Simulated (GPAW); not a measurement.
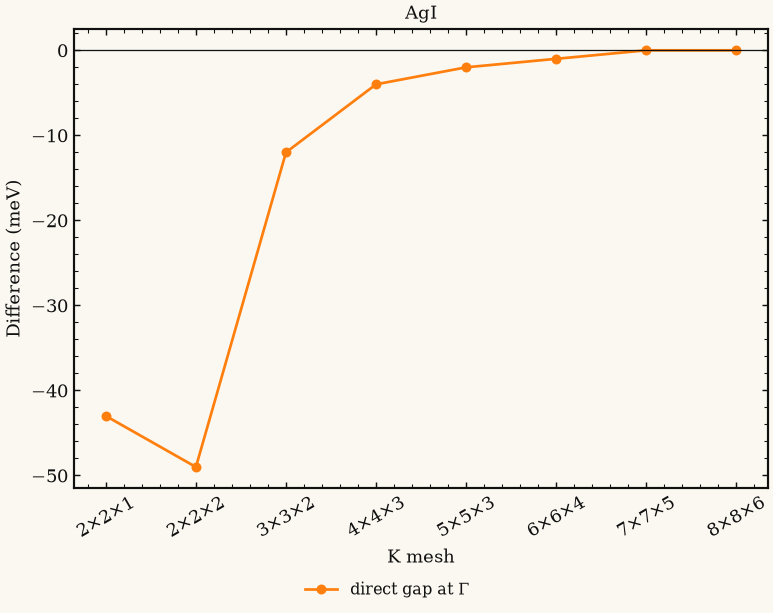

Gaps of AgI, space group P4/nmm (No. 129), 4 atoms in the cell (a = 4.471 Å, c = 6.645 Å (tetragonal axes)) as the k mesh is raised, all else fixed. The plot shows differences from the last run. Method: LDA, the program's PAW data sets (release 1.2.1) made for this functional, no spin polarisation, no spin-orbit coupling, 600 eV cutoff, Fermi-Dirac smearing of 0.05 eV (GPAW).

Question: How well are these gaps converged with the k mesh?

Answer: The direct gap at Γ starts −43 meV from the last run and stays within 10 meV of it from 4×4×3 on.

```
k mesh  direct gap at Γ (eV)
 2×2×1                 1.177
 2×2×2                 1.171
 3×3×2                 1.208
 4×4×3                 1.216
 5×5×3                 1.218
 6×6×4                 1.219
 7×7×5                 1.220
 8×8×6                 1.220
```

Spin-orbit coupling is left out, which matters for I. LDA, GGA and most meta-GGA functionals understate gaps. The usual form of AgI is wurtzite or zincblende.

Cost: 8 timed runs behind this took 10 s to 2.6 min of wall time each (median 35 s), on one thread of Arm Neoverse V2. The hosts were shared with other jobs.
